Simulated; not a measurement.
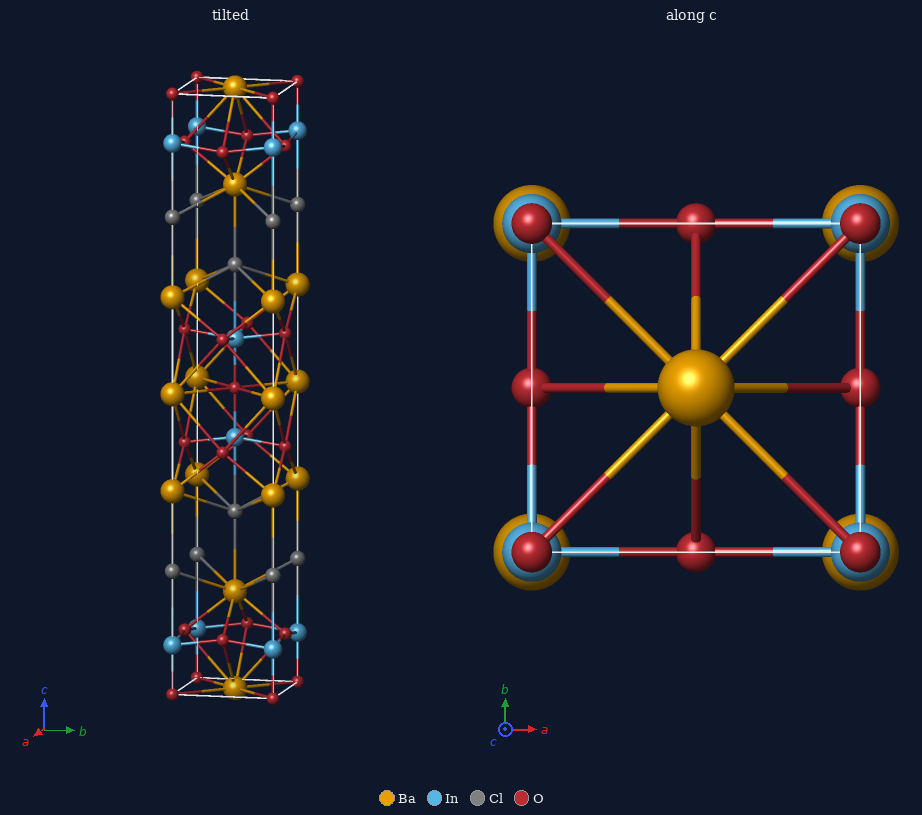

An orthographic ball-and-stick view of the structure, slightly off an axis and along the c axis. The outline marks the conventional unit cell.

> What composition does the cell have?

Ba3In2Cl2O5. The cell holds 6 Ba, 4 In, 4 Cl, 10 O, counting shared atoms by their share.

> Give the crystal system and centring.

Body-centred tetragonal.

Shown is a structure as deposited in the Crystallography Open Database, scaled to 104.5 % of the listed volume, as it stood before any relaxation. It was run through an electronic-structure code as a DFT input.

At this level of theory the cell isn't at rest (stretched, at -7 GPa), so its distances can differ from those at equilibrium, the more so the softer the solid.

The run behind this (12 atoms in its input) took 1.8 min on one thread (processor not recorded). The program was a development build.
